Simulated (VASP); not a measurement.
**Run report: Zr7PO16 (charge +1), efg calculation (part 3 of 3)**

The same run, continued: Zr7PO16 (defect cell, 24 atoms in the cell, total charge +1); Kohn-Sham DFT of a periodic cell, PBE, VASP PAW PBE potentials, recommended, no spin polarisation (VASP 6.6.1); cutoff 520 eV, 3×3×3 k-mesh, fermi-dirac of 0.01 eV. The structure derives from an entry of the Crystallography Open Database.

Geometry of the input (Å; fractional positions):
```
0.0000  5.0700  5.0700
5.0700  0.0000  5.0700
5.0700  5.0700  0.0000
P  0.0000  0.0000  0.0000
Zr -0.0000  0.0000  0.5000
Zr -0.0000  0.5000  0.0000
Zr -0.0000  0.5000  0.5000
Zr 0.5000  -0.0000  0.0000
Zr 0.5000  0.0000  0.5000
Zr 0.5000  0.5000  0.0000
Zr 0.5000  0.5000  0.5000
O  0.1250  0.1250  0.1250
O  0.1250  0.1250  0.6250
O  0.1250  0.6250  0.1250
O  0.1250  0.6250  0.6250
O  0.6250  0.1250  0.1250
O  0.6250  0.1250  0.6250
O  0.6250  0.6250  0.1250
O  0.6250  0.6250  0.6250
O  0.3750  0.3750  0.3750
O  0.3750  0.3750  0.8750
O  0.3750  0.8750  0.3750
O  0.3750  0.8750  0.8750
O  0.8750  0.3750  0.3750
O  0.8750  0.3750  0.8750
O  0.8750  0.8750  0.3750
O  0.8750  0.8750  0.8750
```

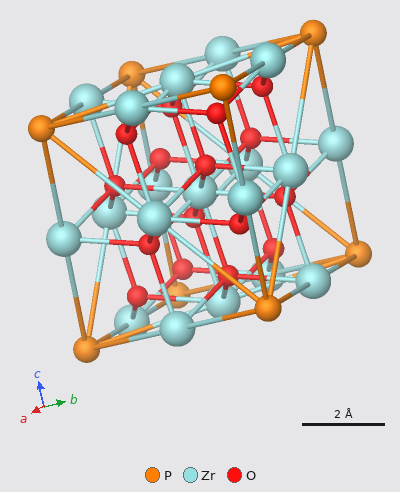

Fig. 1: The input geometry (ball-and-stick view of the cell of the calculation, seen slightly off an axis).

Parts of OUTCAR, continued
```
 k-point     4 :      -0.3333    0.3333    0.0000
  band No.  band energies     occupation
      1     -41.0444      2.00000
      2     -40.9261      2.00000
      3     -40.9251      2.00000
      4     -40.9120      2.00000
      5     -40.9084      2.00000
      6     -40.9026      2.00000
      7     -40.9000      2.00000
      8     -19.4182      2.00000
      9     -19.3771      2.00000
     10     -19.3766      2.00000
     11     -19.3413      2.00000
     12     -19.2987      2.00000
     13     -19.2354      2.00000
     14     -19.2092      2.00000
     15     -19.2003      2.00000
     16     -19.1929      2.00000
     17     -19.1441      2.00000
     18     -19.0426      2.00000
     19     -19.0402      2.00000
     20     -19.0050      2.00000
     21     -18.9588      2.00000
     22     -18.9422      2.00000
     23     -18.9380      2.00000
     24     -18.9198      2.00000
     25     -18.9123      2.00000
     26     -18.8923      2.00000
     27     -18.8780      2.00000
     28     -18.8524      2.00000
     29     -10.7355      2.00000
     30     -10.4271      2.00000
     31     -10.4042      2.00000
     32     -10.0014      2.00000
     33      -9.9685      2.00000
     34      -9.8090      2.00000
     35      -9.7009      2.00000
     36      -9.6994      2.00000
     37      -9.6927      2.00000
     38      -9.5210      2.00000
     39      -9.4975      2.00000
     40      -9.4379      2.00000
     41      -9.3911      2.00000
     42      -9.3704      2.00000
     43      -9.3310      2.00000
     44      -9.2025      2.00000
     45      -2.4459      2.00000
     46       1.2947      2.00000
     47       1.4262      2.00000
     48       1.5360      2.00000
     49       2.2274      2.00000
     50       2.3247      2.00000
     51       2.4169      2.00000
     52       2.4470      2.00000
     53       2.4792      2.00000
     54       2.5488      2.00000
     55       2.5840      2.00000
     56       2.7006      2.00000
     57       2.8790      2.00000
     58       2.8866      2.00000
     59       2.9333      2.00000
     60       3.1279      2.00000
     61       3.1442      2.00000
     62       3.4302      2.00000
     63       3.5441      2.00000
     64       3.5498      2.00000
     65       3.6319      2.00000
     66       3.7748      2.00000
     67       3.7764      2.00000
     68       4.0325      2.00000
     69       4.1168      2.00000
     70       4.2667      2.00000
     71       4.5181      2.00000
     72       4.5242      2.00000
     73       4.5743      2.00000
     74       4.6500      2.00000
     75       4.9318      2.00000
     76       5.0686      2.00000
     77       5.2351      2.00000
     78       5.3232      2.00000
     79       5.4941      2.00000
     80       5.5121      2.00000
     81       5.6472      2.00000
     82       5.8388      2.00000
     83       5.8589      2.00000
     84       6.0335      2.00000
     85       6.0682      2.00000
     86       6.0774      2.00000
     87       6.1078      2.00000
     88       6.2107      2.00000
     89       6.2936      2.00000
     90       6.3186      2.00000
     91       6.3813      2.00000
     92       6.4871      2.00000
     93       7.1172      0.00000
     94      10.2672      0.00000
     95      10.4012      0.00000
     96      10.7128      0.00000
     97      11.0397      0.00000
     98      11.1801      0.00000
     99      11.2266      0.00000
    100      11.2527      0.00000
    101      11.3154      0.00000
    102      11.4041      0.00000
    103      11.4302      0.00000
    104      11.4364      0.00000
 [bands above 104 left out]

------------------------ aborting loop because EDIFF is reached ----------------------------------------

  FORCE on cell =-STRESS in cart. coord.  units (eV):
  Direction    XX          YY          ZZ          XY          YZ          ZX
  --------------------------------------------------------------------------------------
  -------------------------------------------------------------------------------------
  Total       -7.8159920     -7.8159920     -7.8159920      0.0000000      0.0000000      0.0000000
  in kB      -48.0441832    -48.0441832    -48.0441832      0.0000000      0.0000000      0.0000000
  external PRESSURE =     -48.0441832 kB  Pullay stress =       0.0000000 kB

 VOLUME and BASIS-vectors are now :
 -----------------------------------------------------------------------------
  energy-cutoff  :      520.00
  volume of cell :      260.65
      direct lattice vectors                 reciprocal lattice vectors
     0.000000000  5.070000000  5.070000000    -0.098619329  0.098619329  0.098619329
     5.070000000  0.000000000  5.070000000     0.098619329 -0.098619329  0.098619329
     5.070000000  5.070000000  0.000000000     0.098619329  0.098619329 -0.098619329

 POSITION                                       TOTAL-FORCE (eV/Angst)
 -----------------------------------------------------------------------------------
      0.00000      0.00000      0.00000         0.000000     -0.000000      0.000000
      2.53500      2.53500      0.00000        -0.000000     -0.000000     -0.000000
      2.53500      0.00000      2.53500        -0.000000     -0.000000     -0.000000
      5.07000      2.53500      2.53500         0.000000     -0.000000      0.000000
      0.00000      2.53500      2.53500        -0.000000     -0.000000     -0.000000
      2.53500      5.07000      2.53500         0.000000     -0.000000      0.000000
      2.53500      2.53500      5.07000         0.000000     -0.000000     -0.000000
      5.07000      5.07000      5.07000         0.000000     -0.000000      0.000000
      1.26750      1.26750      1.26750        -0.856181     -0.856181     -0.856181
      3.80250      3.80250      1.26750         0.856181      0.856181     -0.856181
      3.80250      1.26750      3.80250         0.856181     -0.856181      0.856181
      6.33750      3.80250      3.80250         0.205820     -0.205820     -0.205820
      1.26750      3.80250      3.80250        -0.856181      0.856181      0.856181
      3.80250      6.33750      3.80250        -0.205820      0.205820     -0.205820
      3.80250      3.80250      6.33750        -0.205820     -0.205820      0.205820
      6.33750      6.33750      6.33750         0.205820      0.205820      0.205820
      3.80250      3.80250      3.80250        -0.205820     -0.205820     -0.205820
      6.33750      6.33750      3.80250         0.205820      0.205820     -0.205820
      6.33750      3.80250      6.33750         0.205820     -0.205820      0.205820
      8.87250      6.33750      6.33750         0.856181     -0.856181     -0.856181
      3.80250      6.33750      6.33750        -0.205820      0.205820      0.205820
      6.33750      8.87250      6.33750        -0.856181      0.856181     -0.856181
      6.33750      6.33750      8.87250        -0.856181     -0.856181      0.856181
      8.87250      8.87250      8.87250         0.856181      0.856181      0.856181
 -----------------------------------------------------------------------------------
    total drift:                                0.000000      0.000000     -0.000000

  FREE ENERGIE OF THE ION-ELECTRON SYSTEM (eV)
  ---------------------------------------------------
  free  energy   TOTEN  =      -222.2244509330 eV

  energy  without entropy=     -222.2211161409  energy(sigma->0) =     -222.22278354

 Electric field gradients (V/A^2)
---------------------------------------------------------------------
 ion       V_xx      V_yy      V_zz      V_xy      V_xz      V_yz
---------------------------------------------------------------------
   1      -0.000     0.000     0.000    -0.000    -0.000    -0.000
   2      -4.311    -4.311     8.621    -8.381    -0.000    -0.000
   3      -4.311     8.621    -4.311    -0.000    -8.381    -0.000
   4       8.621    -4.311    -4.311    -0.000    -0.000     8.381
   5       8.621    -4.311    -4.311    -0.000    -0.000    -8.381
   6      -4.311     8.621    -4.311    -0.000     8.381    -0.000
   7      -4.311    -4.311     8.621     8.381    -0.000    -0.000
   8      -0.000    -0.000     0.000    -0.000    -0.000    -0.000
   9      -0.000    -0.000     0.000    42.582    42.582    42.582
  10      -0.000    -0.000     0.000    42.581   -42.577   -42.577
  11      -0.000     0.000    -0.000   -42.577    42.581   -42.577
  12       0.000    -0.000    -0.000    -9.191    -9.191     9.197
  13       0.000    -0.000    -0.000   -42.577   -42.577    42.581
  14      -0.000     0.000    -0.000    -9.191     9.197    -9.191
  15      -0.000    -0.000     0.000     9.197    -9.191    -9.191
  16       0.000    -0.000    -0.000     9.197     9.197     9.197
  17       0.000    -0.000    -0.000     9.197     9.197     9.197
  18      -0.000    -0.000     0.000     9.197    -9.191    -9.191
  19      -0.000     0.000    -0.000    -9.191     9.197    -9.191
  20       0.000    -0.000    -0.000   -42.577   -42.577    42.581
  21       0.000    -0.000    -0.000    -9.191    -9.191     9.197
  22      -0.000     0.000    -0.000   -42.577    42.581   -42.577
  23      -0.000    -0.000     0.000    42.581   -42.577   -42.577
  24      -0.000    -0.000     0.000    42.582    42.582    42.582
---------------------------------------------------------------------

 Electric field gradients after diagonalization (V/A^2)
 (convention: |V_zz| > |V_xx| > |V_yy|)
----------------------------------------------------------------------
 ion       V_xx      V_yy      V_zz     asymmetry (V_yy - V_xx)/ V_zz
----------------------------------------------------------------------
   1       0.000     0.000    -0.001       0.000
   2       8.621     4.070   -12.692       0.359
   3       8.621     4.070   -12.692       0.359
   4       8.621     4.070   -12.692       0.359
   5       8.621     4.070   -12.692       0.359
   6       8.621     4.070   -12.692       0.359
   7       8.621     4.070   -12.692       0.359
   8       0.000     0.000    -0.000       0.000
   9     -42.582   -42.582    85.163       0.000
  10     -42.582   -42.575    85.156       0.000
  11     -42.582   -42.575    85.156       0.000
  12      -9.197    -9.190    18.386       0.000
  13     -42.582   -42.575    85.156       0.000
  14      -9.197    -9.190    18.386       0.000
  15      -9.197    -9.190    18.386       0.000
  16      -9.197    -9.197    18.393       0.000
  17      -9.197    -9.197    18.393       0.000
  18      -9.197    -9.190    18.386       0.000
  19      -9.197    -9.190    18.386       0.000
  20     -42.582   -42.575    85.156       0.000
  21      -9.197    -9.190    18.386       0.000
  22     -42.582   -42.575    85.156       0.000
  23     -42.582   -42.575    85.156       0.000
  24     -42.582   -42.582    85.163       0.000
----------------------------------------------------------------------

           NMR quadrupolar parameters

 Cq : quadrupolar parameter    Cq=e*Q*V_zz/h
 eta: asymmetry parameters     (V_yy - V_xx)/ V_zz
 Q  : nuclear electric quadrupole moment in mb (millibarn)
----------------------------------------------------------------------
 ion       Cq(MHz)       eta       Q (mb)
----------------------------------------------------------------------
   1      -0.000       0.000       1.000
   2      -0.031       0.359       1.000
   3      -0.031       0.359       1.000
   4      -0.031       0.359       1.000
   5      -0.031       0.359       1.000
   6      -0.031       0.359       1.000
   7      -0.031       0.359       1.000
   8      -0.000       0.000       1.000
   9       0.206       0.000       1.000
  10       0.206       0.000       1.000
  11       0.206       0.000       1.000
  12       0.044       0.000       1.000
  13       0.206       0.000       1.000
  14       0.044       0.000       1.000
  15       0.044       0.000       1.000
  16       0.044       0.000       1.000
  17       0.044       0.000       1.000
  18       0.044       0.000       1.000
  19       0.044       0.000       1.000
  20       0.206       0.000       1.000
  21       0.044       0.000       1.000
  22       0.206       0.000       1.000
  23       0.206       0.000       1.000
  24       0.206       0.000       1.000
----------------------------------------------------------------------
```

CONTCAR
```
Zr7PO16
   1.00000000000000
     0.0000000000000000    5.0700000000000003    5.0700000000000003
     5.0700000000000003    0.0000000000000000    5.0700000000000003
     5.0700000000000003    5.0700000000000003    0.0000000000000000
  P               Zr              O
     1     7    16
Direct
     0.0000000000000000    0.0000000000000000    0.0000000000000000
     0.0000000000000000    0.0000000000000000    0.5000000000000000
     0.0000000000000000    0.5000000000000000    0.0000000000000000
     0.0000000000000000    0.5000000000000000    0.5000000000000000
     0.5000000000000000    0.0000000000000000    0.0000000000000000
     0.5000000000000000    0.0000000000000000    0.5000000000000000
     0.5000000000000000    0.5000000000000000    0.0000000000000000
     0.5000000000000000    0.5000000000000000    0.5000000000000000
     0.1250000000000000    0.1250000000000000    0.1250000000000000
     0.1250000000000000    0.1250000000000000    0.6250000000000000
     0.1250000000000000    0.6250000000000000    0.1250000000000000
     0.1250000000000000    0.6250000000000000    0.6250000000000000
     0.6250000000000000    0.1250000000000000    0.1250000000000000
     0.6250000000000000    0.1250000000000000    0.6250000000000000
     0.6250000000000000    0.6250000000000000    0.1250000000000000
     0.6250000000000000    0.6250000000000000    0.6250000000000000
     0.3750000000000000    0.3750000000000000    0.3750000000000000
     0.3750000000000000    0.3750000000000000    0.8750000000000000
     0.3750000000000000    0.8750000000000000    0.3750000000000000
     0.3750000000000000    0.8750000000000000    0.8750000000000000
     0.8750000000000000    0.3750000000000000    0.3750000000000000
     0.8750000000000000    0.3750000000000000    0.8750000000000000
     0.8750000000000000    0.8750000000000000    0.3750000000000000
     0.8750000000000000    0.8750000000000000    0.8750000000000000

  0.00000000E+00  0.00000000E+00  0.00000000E+00
  0.00000000E+00  0.00000000E+00  0.00000000E+00
  0.00000000E+00  0.00000000E+00  0.00000000E+00
  0.00000000E+00  0.00000000E+00  0.00000000E+00
  0.00000000E+00  0.00000000E+00  0.00000000E+00
  0.00000000E+00  0.00000000E+00  0.00000000E+00
  0.00000000E+00  0.00000000E+00  0.00000000E+00
  0.00000000E+00  0.00000000E+00  0.00000000E+00
  0.00000000E+00  0.00000000E+00  0.00000000E+00
  0.00000000E+00  0.00000000E+00  0.00000000E+00
  0.00000000E+00  0.00000000E+00  0.00000000E+00
  0.00000000E+00  0.00000000E+00  0.00000000E+00
  0.00000000E+00  0.00000000E+00  0.00000000E+00
  0.00000000E+00  0.00000000E+00  0.00000000E+00
  0.00000000E+00  0.00000000E+00  0.00000000E+00
  0.00000000E+00  0.00000000E+00  0.00000000E+00
  0.00000000E+00  0.00000000E+00  0.00000000E+00
  0.00000000E+00  0.00000000E+00  0.00000000E+00
  0.00000000E+00  0.00000000E+00  0.00000000E+00
  0.00000000E+00  0.00000000E+00  0.00000000E+00
  0.00000000E+00  0.00000000E+00  0.00000000E+00
  0.00000000E+00  0.00000000E+00  0.00000000E+00
  0.00000000E+00  0.00000000E+00  0.00000000E+00
  0.00000000E+00  0.00000000E+00  0.00000000E+00
```

Results in brief

| quantity | value |
| --- | --- |
| outcome | converged |
| electrons treated | 184 |
| free energy | −222.2245 eV |
| Fermi energy of the self-consistent step | 6.937 eV |
| gap on the k-point mesh | none (metallic) |
| pressure | −4.80 GPa |
| largest force (length of the vector) | 1.483 eV/Å |
| hardware | 1 thread of Intel Xeon (Granite Rapids), 144 GiB of memory available, shared host |
| wall time | 5.1 min |
| peak memory | 0.42 GiB |
